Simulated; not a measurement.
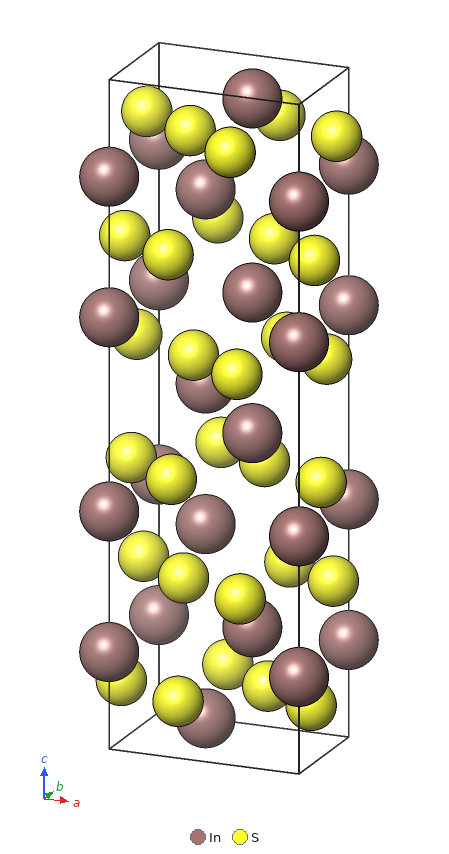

Shown here is a spheres-only view of the crystal, taken slightly off an axis. One conventional unit cell is framed, with atoms on its boundary repeated.

In$_{2}$S$_{3}$, space group R-3c (No. 167), a = 6.54 Å, b = 6.54 Å, c = 17.51 Å, α = 90.00°, β = 90.00°, γ = 120.00°.

Level of theory and settings: DFT, PAW plane waves, r2SCAN, wavefunction cutoff 500 eV, k-points about 0.23 Å⁻¹ apart, cold smearing of 0.061 eV, no spin polarisation.

### Classify it as metallic or gapped, with the value.

A semiconductor at this level, with a gap of 1.24 eV on the k-mesh (the true edges may lie between mesh points, so the gap can be somewhat smaller).

### What pressure does the calculation give for this cell?

The computed pressure is 3.0 GPa (compressed: it would expand).

Provenance: a structure as deposited in the Crystallography Open Database, scaled to 98.9 % of the listed volume; not relaxed. It was the input of a calculation with the program.

At this level of theory the cell isn't at rest (force components up to 0.7 eV/Å), so its distances can differ from those at equilibrium, the more so the softer the solid.

The run behind this (10 atoms in its input) took 3.7 min on one thread (processor not recorded). The program was a development build.
